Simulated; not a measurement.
BAs: several calculations on one system

## 1. Scan

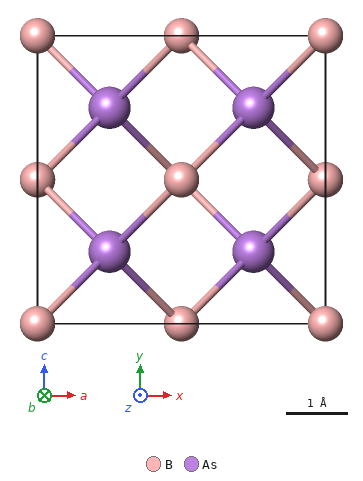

A scan of solid BAs (F-43m): the cell is strained along x alone, with the atoms kept at their fractional coordinates. x, y and z are the Cartesian axes of the input. The picture shows the reference cell. A ball-and-stick model of the conventional cell (4 times the calculation's cell), seen along the b axis. Lengths and directions refer to the drawn axes.

The calculation used an electronic-structure code, DFT LDA, scalar-relativistic, plane waves, PAW. Set-up: plane-wave cutoff 420 eV; k-point mesh 10 × 10 × 10; occupations fermi dirac; smearing width 0.2 eV; no spin polarisation. Energies (free energies at the smearing named) are counted from the cell as listed in its source, which wasn't relaxed.

The input:
```yaml
crystal:
  lattice:
    - [0.0, 2.3885, 2.3885]
    - [2.3885, 0.0, 2.3885]
    - [2.3885, 2.3885, 0.0]
  atoms:
    - { symbol: B, position: [0.0, 0.0, 0.0] }
    - { symbol: As, position: [0.75, 0.75, 0.75] }
basis:
  ecutwfc: 420
kpoints:
  mp_grid: { grid: [10, 10, 10] }
hamiltonian:
  xc: lda
scf:
  occupations: { method: fermi_dirac, width: 0.2 }
output:
  forces: true
  stress: true
  eigenvalues: true
```

Launched with:
```bash
dft run input.yaml --threads 1 --pin off --max-ram 2560MiB --backend cpu --events-out ev --progress --plain --runs-dir out
```

Q: Predict the energy profile (the strain: −0.040, −0.030, −0.020, −0.010, 0.000, 0.010, 0.020, 0.030, 0.035, 0.040).

A:
```csv
strain,ΔE (meV/atom)
−0.040,5.4
−0.030,0.4
−0.020,−2.1
−0.010,−2.2
0.000,0.0
0.010,4.5
0.020,11.2
0.030,20.0
0.035,25.3
0.040,31.0
```

Of the computed points the lowest is at the strain −0.01, −2.2 meV/atom. At the ends of the scan the energy is 5.4 meV/atom (−0.04) and 31.0 meV/atom (0.04). The unrelaxed reference is under a pressure of −3.9 GPa, which tilts the curve. The distortion takes the space group from F-43m to I-4m2. At the strain −0.04 the cell of the drawing goes a 4.777 → 4.586 Å.

## 2. Scan

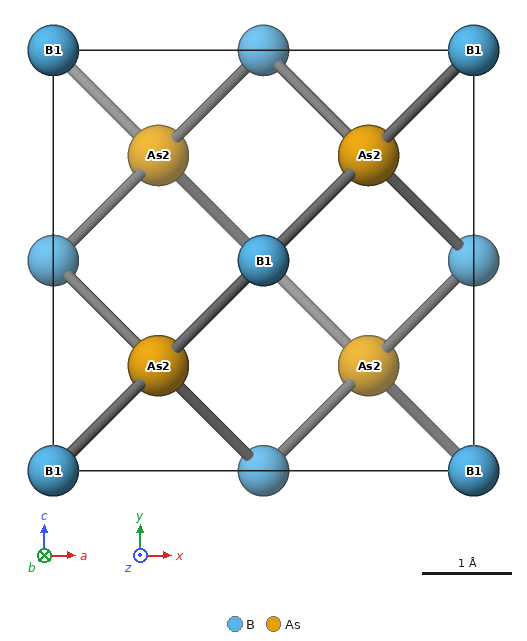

Crystalline BAs (F-43m): the cell is strained along x and oppositely along y, with the atoms kept at their fractional coordinates. x, y and z are the Cartesian axes of the input. The picture shows the reference cell. The picture is a ball-and-stick view of the conventional cell (4 times the calculation's cell), seen along the b axis. Lengths and directions refer to the drawn axes.

All numbers below come from DFT PBE, scalar-relativistic, plane waves, PAW. Settings: plane-wave cutoff 420 eV; k-point mesh 10 × 10 × 10; occupations gaussian; smearing width 0.05 eV; no spin polarisation. Energies (free energies at the smearing named) are counted from the cell as listed in its source, which wasn't relaxed.

```
B As
1.0
     0.00000    2.38850    2.38850
     2.38850    0.00000    2.38850
     2.38850    2.38850    0.00000
B As
1 1
Direct
  0.00000 0.00000 0.00000
  0.75000 0.75000 0.75000
```

Question: Give the energy at each point (the strain: −0.0200, −0.0150, −0.0100, −0.0050, 0.0000, 0.0025, 0.0050, 0.0075, 0.0100, 0.0125, 0.0150, 0.0175, 0.0200).

Answer:
```
 strain  ΔE (meV/atom)
−0.0200           7.15
−0.0150           4.03
−0.0100           1.79
−0.0050           0.45
 0.0000           0.00
 0.0025           0.12
 0.0050           0.45
 0.0075           1.01
 0.0100           1.79
 0.0125           2.80
 0.0150           4.03
 0.0175           5.47
 0.0200           7.15
```

Points that are alike by symmetry were computed once.

Of the computed points the lowest is at the strain 0.00, 0.00 meV/atom. At the ends of the scan the energy is 7.15 meV/atom (−0.02) and 7.15 meV/atom (0.02). The unrelaxed reference is under a pressure of 2.8 GPa. The distortion takes the space group from F-43m to F222. At the strain −0.02 the cell of the drawing goes a 4.777 → 4.681 Å, c 4.777 → 4.873 Å.

As a plot (hollow markers are points alike by symmetry):

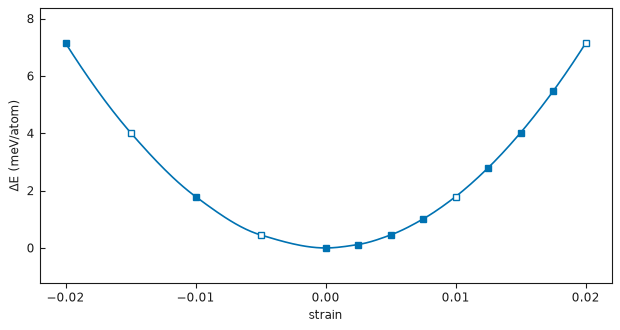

## 3. Energy map

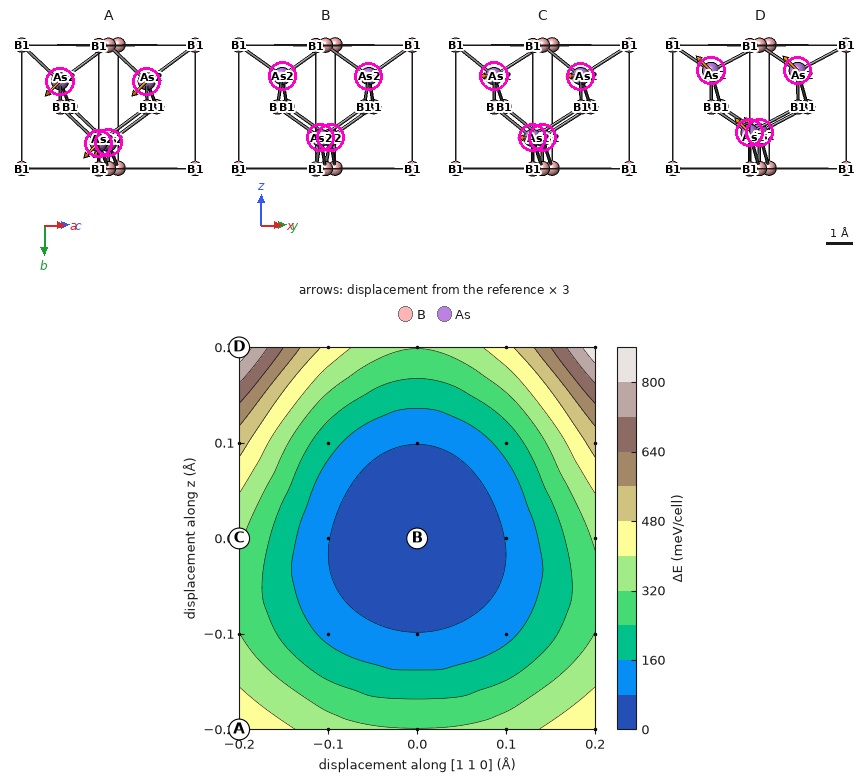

Crystalline BAs (F-43m): As2 (one in each cell of 2 atoms) is moved over the plane of the Cartesian directions [1 1 0] and z, all else fixed. The map is interpolated between the computed points (dots). The lettered frames are marked on it. A ball-and-stick model of the conventional cell (4 times the calculation's cell), seen nearly along the normal of the scanned plane. The ringed atoms are those of the scanned coordinates. Orange arrows: displacements from the reference. Lengths and directions refer to the drawn axes.

These are results of DFT PBE, scalar-relativistic, plane waves, PAW, not measurements. Set-up: plane-wave cutoff 420 eV; k-point mesh 10 × 10 × 10; occupations gaussian; smearing width 0.05 eV; no spin polarisation. Energies (free energies at the smearing named) are counted from the cell as listed in its source, which wasn't relaxed.

Question: Where is the lowest point of the map, and what else does it tell?

Answer: In pairs of (displacement along [1 1 0] (Å); displacement along z (Å)): the lowest computed point lies at (0.00, 0.00) (0 meV/cell), the highest at (−0.20, 0.20), (0.20, 0.20) (861 meV/cell).  Over the ranges scanned the energy rises by about as much along both axes. The band gap on the mesh, 1.18 eV in the reference, closes at 9 of the 13 computed points. The frames lie at A (−0.20, −0.20): 472 meV/cell, B (0.00, 0.00): 0 meV/cell, C (−0.20, 0.00): 331 meV/cell, D (−0.20, 0.20): 861 meV/cell.

Wall time of the runs with 2 atoms in the input, where recorded: LDA single point (10 runs), 1.5 to 5 s each on one thread of Intel Xeon at 2.7 GHz; PBE single point (21 runs), 3.2 to 18 s each on one thread of AMD EPYC (Zen 3). This isn't a like-for-like benchmark. The hosts were shared, so the times are rough. The program was a development build.
